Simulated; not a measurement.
Run report: AgBr, phonon calculation

The run: phonon calculation of AgBr (Fm-3m, 2 atoms in the cell). Method and program: DFT LDA, scalar-relativistic, plane waves, PAW.

The structure derives from an entry of the Crystallography Open Database. The run did not end well. It belongs to a series of runs on one base structure; here: zone-centre phonons at 12 GPa.

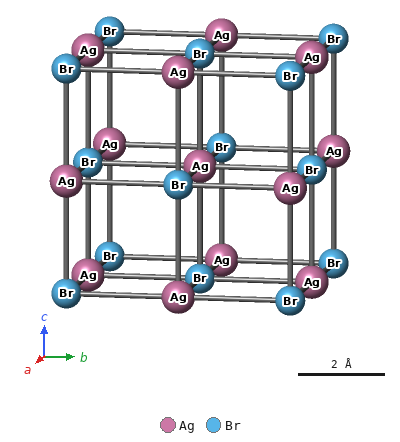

The structure (ball-and-stick view of the cell 4 times as large as that of the calculation, set on its symmetry axes, seen slightly off an axis).

## Input file
```yaml
crystal:
  lattice:
    - [0.0, 2.6704610958, 2.6704610958]
    - [2.6704610958, 0.0, 2.6704610958]
    - [2.6704610958, 2.6704610958, 0.0]
  atoms:
    - { symbol: Ag, position: [0.5, 0.5, 0.5] }
    - { symbol: Br, position: [0.0, 0.0, 0.0] }
basis:
  ecutwfc: 420
kpoints:
  mp_grid: { grid: [12, 12, 12] }
hamiltonian:
  xc: lda
scf:
  occupations: { method: fixed }
output:
  eigenvalues: true
phonons:
  method: dfpt
  dielectric: true
  rigid_motions: translations
  eigenvectors: true
```

Run as:
```bash
dft run input.yaml --threads 1 --pin off --max-ram 1228MiB --backend cpu --events-out ev --progress --plain --runs-dir out
```

## The program's output
```
Engine: dft, x86_64-unknown-linux-gnu
Pseudopotentials: kind: paw
Pseudopotential: Ag, paw, valence charge 19, recommended cutoff 420 eV (normal), Ag.paw
Pseudopotential: Br, paw, valence charge 7, recommended cutoff 420 eV (normal), Br.paw
Functional definition: SPW92
  exchange = slater_x
  correlation = pw_c
Crystal: 2 atoms, lattice volume = 38.088 Å³
Basis set: ecut = 420 eV, 725 PW (Γ), exchange–correlation on 54×54×54 points (8 copies of the dense FFT grid, shifted against one another)
Bands: 17, of which v1, the nominal top of the filled ones, is band 13 counted from 1 (12 counted from 0)
Symmetry: 48 space group operations
k-points: 163 of 1728 (irreducible under 8 space group operations, time reversal used)
Non-local potential: Ag, projectors of the file, l = 0: 3, l = 1: 2, l = 2: 2, l = 3: 1
Non-local potential: Br, projectors of the file, l = 0: 2, l = 1: 2, l = 2: 2
PAW form: soft (Blöchl's): semilocal exchange-correlation on the pseudo side does not see the compensation charge
PAW frozen core: Ag, regenerated for the run's functional, and the local potential with it (the file was generated under x = pbe(κ = 0.804, μ = 0.2195149727645171), c = pbe(β = 0.06672455060314922))
PAW frozen core: Br, regenerated for the run's functional, and the local potential with it (the file was generated under x = pbe(κ = 0.804, μ = 0.2195149727645171), c = pbe(β = 0.06672455060314922))
PAW one-centre angular grid: Ag, 590 points (default); XC on 64 Gauss nodes
PAW one-centre angular grid: Br, 110 points (default); XC on 64 Gauss nodes
Initial density: superposition of atomic densities (neutral atoms: chi_scale 0, normalization atom), corrected by the library's trained network
Initial wavefunctions: pseudopotential atomic-orbital guess
Functional: x = slater, c = lda
SCF iter   1: F=—  HF=-10152.303395 eV  |F-HF|=—  |Δ(HF+E_count)|=         —  Δρ=1.07e-2  dr2=3.39e-2  ethr=1.77e-3  ⟨swp⟩=5.1  Hψ=11740  notcnv=0  defer=312
preconditioner: auto → none  [insulator: Δε(μ)=0.377 eV  Ē_g=11.570 eV  n_scr=14 (ndim 8)  ℏωp=25.5 eV  f_vac=0.003  ε∞_Penn≈5.9]
SCF iter   2: F=—  HF=-10152.296759 eV  |F-HF|=—  |Δ(HF+E_count)|=   6.64e-3  Δρ=5.22e-3  dr2=7.35e-3  ethr=1.31e-4  ⟨swp⟩=2.8  Hψ=6349  notcnv=0  defer=321
SCF iter   3: F=—  HF=-10152.294672 eV  |F-HF|=—  |Δ(HF+E_count)|=   2.09e-3  Δρ=2.09e-3  dr2=6.36e-4  ethr=2.83e-5  ⟨swp⟩=2.7  Hψ=4696  notcnv=0  defer=321
SCF iter   4: F=—  HF=-10152.294535 eV  |F-HF|=—  |Δ(HF+E_count)|=   1.37e-4  Δρ=5.01e-4  dr2=3.94e-5  ethr=2.45e-6  ⟨swp⟩=2.3  Hψ=3948  notcnv=0  defer=321
SCF iter   5: F=—  HF=-10152.294524 eV  |F-HF|=—  |Δ(HF+E_count)|=   1.03e-5  Δρ=3.24e-5  dr2=1.42e-7  ethr=1.51e-7  ⟨swp⟩=2.0  Hψ=4171  notcnv=0  defer=11
SCF iter   6: F=—  HF=-10152.294496 eV  |F-HF|=—  |Δ(HF+E_count)|=   2.81e-5  Δρ=2.86e-6  dr2=1.01e-9  ethr=5.45e-10  ⟨swp⟩=2.3  Hψ=4199  notcnv=0  defer=2
SCF iter   7: F=-10152.294496 eV  HF=-10152.294496 eV  |F-HF|=7.28e-12  |Δ(HF+E_count)|=  3.67e-10  Δρ=2.41e-7  dr2=1.06e-11  ethr=1.00e-12  ⟨swp⟩=9.4  Hψ=17665  notcnv=0
SCF 1 converged in 7 iterations: F = -10152.294496 eV  dr2 = 1.06e-11
  greatest PAW one-centre occupation: 1.002 electrons in one spin orbital (limit 2), on the Ag atom at site 0 (counted from 0), in its partial waves of l = 0
NSCF: frozen V_eff on 125 k-points
DFPT response loops at Γ: preconditioner auto → none (the input reference at scf.mixing.eps_inf says where Resta's filter doesn't serve); β = 0.50; Broyden in place of MSR1
── the response to a field inside a basis, on 12×12×12 k-points: an SCF that follows is theirs, and a resumed run solves both again ──
Bands: 14, of which v1, the nominal top of the filled ones, is band 13 counted from 1 (12 counted from 0)
k-points: 182 of 1728 (irreducible under 12 space group operations)
Initial density: handed on by an earlier stage of this run
Initial wavefunctions: pseudopotential atomic-orbital guess (no wavefunctions were taken with the density)
Eigensolver: Dense (182 Hₖ)
SCF iter   1: F=—  HF=-10152.291323 eV  |F-HF|=—  |Δ(HF+E_count)|=         —  Δρ=2.47e-4  dr2=2.36e-6  ethr=1.00e-1
preconditioner: auto → none  [insulator: Δε(μ)=0.664 eV  Ē_g=8.587 eV  n_scr=14 (ndim 8)  ℏωp=25.5 eV  f_vac=0.000  ε∞_Penn≈9.8]
Step cancelled. What follows is not a result of the run: it is the report of the run's own solve, on kpoints, which converged after 7 SCF iterations.
Free energy (F): -10152.294496 eV
Harris-Foulkes:  -10152.294496 eV  (|F-HF|=7.28e-12)
Internal energy: -10152.294496 eV  (E = F + TS)
E sigma→0 (E₀):  -10152.294496 eV
Fermi energy:    11.994384 eV
--- Per-component energies (eV) ---
  E_band       = -291.350118
  E_kinetic    = 667.207139
  E_local      = -3005.051662  (includes V_loc(G=0)·N_el)
  E_nonlocal   = 161.848072
  E_hartree    = 1327.616500
  E_xc         = -445.979758
  E_vxc        = -340.885931  (∫ρ·V_xc dr)
  E_paw        = -5934.055971  (= ΣΔE_a)
  E_vpaw       = -429.701097  (= ΣTr[D̂ρ^β])
  E_aug_tail   = 0.000246  (compensation charges beyond the density's cutoff)
  E_ewald      = -2924.810381
  E_core_change = 0.931319  (= ΣΔE_core)
  E_smearing   = -0.000000  (= −TS)
  E_closure    = 0.000000  (closes the sum)
  Σ components = -10152.294496   (vs F -10152.294496, Δ=0.00e0)
--- Band table (eV; the first three rows and the last of 163) ---
  k-point 0: bands = ["-78.9353", "-42.5340", "-42.5340", "-42.5340", "-4.7970", "7.9556", "7.9556", "7.9556", "7.9691", "7.9691", "9.2019", "9.2019", "9.2019", "12.4728", "21.8001", "21.8001", "21.8001"]
  k-point 1: bands = ["-78.9353", "-42.5344", "-42.5341", "-42.5341", "-4.7480", "7.6809", "7.6809", "7.7652", "7.9900", "7.9900", "8.9212", "9.5406", "9.5406", "13.0012", "20.7591", "21.6893", "21.6893"]
  k-point 2: bands = ["-78.9352", "-42.5355", "-42.5342", "-42.5342", "-4.6096", "7.0681", "7.1952", "7.1952", "8.0815", "8.0815", "8.6981", "10.1743", "10.1743", "14.0441", "19.6398", "21.0235", "21.0235"]
  k-point 162: bands = ["-78.9350", "-42.5378", "-42.5378", "-42.5363", "-3.8721", "6.0929", "6.2842", "6.2842", "8.6627", "8.7455", "8.7455", "8.7962", "9.6085", "15.9636", "18.9754", "19.4810", "19.4810"]
End of that report.
Error: SIGTERM received: cancelled by the caller after 1 completed SCF iterations
The harmonic force constants that this run solved are whole in [file]
```

## Outcome

| quantity | value |
| --- | --- |
| outcome | stopped at the time limit |
| space group (tolerance 0.01 Å) | Fm-3m (225) |
| hardware | 1 thread of Intel Xeon @ 2.50GHz (Skylake/Cascade Lake), 192 GiB of memory available, shared host |
| wall time | 93 s |
| peak memory | 0.79 GiB |

The run was cut off by its time limit, so the output is incomplete.
